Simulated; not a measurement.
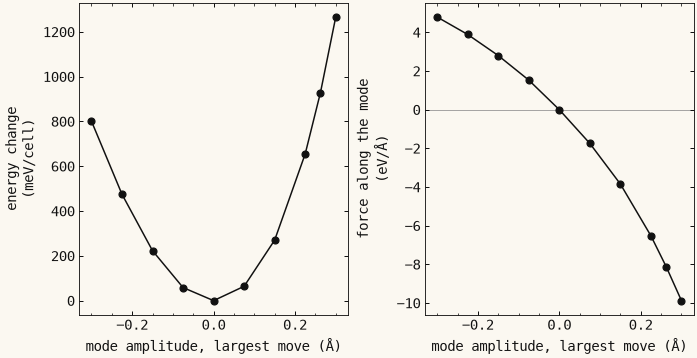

How it was computed, with an electronic-structure code: a normal mode of the cell frozen into a crystal at growing amplitude, by plane-wave density functional theory with PAW datasets, free energies less that of the undisturbed cell; scalar-relativistic. Level: PBE, no spin polarisation.

wave cutoff 420 eV; k mesh 16×16×16; occupations Gaussian; smearing width 0.15 eV; k shift (0, 0, 0) (mesh steps); start relaxed.

Structure:
```yaml
crystal:
  lattice:
    - [0.00000, 2.67994, 2.67994]
    - [2.67994, 0.00000, 2.67994]
    - [2.67994, 2.67994, 0.00000]
  atoms:
    - { symbol: Co, position: [0.00000, 0.00000, 0.00000] }
    - { symbol: Si, position: [0.25000, 0.25000, 0.25000] }
    - { symbol: Si, position: [0.75000, 0.75000, 0.75000] }
```

Displacement pattern for amplitude 1 (x, y, z for each atom, in the order of the cell):
```json
{"atom": "Co1", "x": "0.00", "y": "0.00", "z": "0.00"}
{"atom": "Si2", "x": "-0.58", "y": "-0.58", "z": "-0.58"}
{"atom": "Si3", "x": "0.58", "y": "0.58", "z": "0.58"}
```

Caption: Energy change and force along the mode against mode amplitude for CoSi₂, space group Fm-3m (No. 225).

The energy rises on both sides of the starting structure, which is therefore the lowest of these points. The energy change is 801.4 meV/cell at mode amplitude −0.3000 Å and 1266.2 meV/cell at 0.3000 Å; the lowest computed point is at mode amplitude 0.0000 Å (0.0 meV/cell), and no other minimum shows. The force along the mode falls from 4.8 eV/Å at mode amplitude −0.3000 Å to −9.9 eV/Å at 0.3000 Å, and changes sign near 0.000 Å. The harmonic force constant k (E = k x²/2 near the start) is 21.7 eV/Å². The phonon wavenumber is 325 cm⁻¹.

Note: no spin polarisation, a magnetic state may lie lower.

Timing: 10 of the runs behind this (PBE single point; inputs of 3 atoms) took 5.2 to 18 s of wall time each (median 17 s), on 1 to 2 threads of AMD EPYC 7R43 (Zen 3) or Intel Xeon at 2.5 GHz (Skylake/Cascade Lake). Launch command of the longest: `dft run input.yaml --threads 2 --pin off --max-ram 5120MiB --backend cpu --events-out ev --progress --plain --runs-dir out`. The hosts were shared, and the program was a development build.
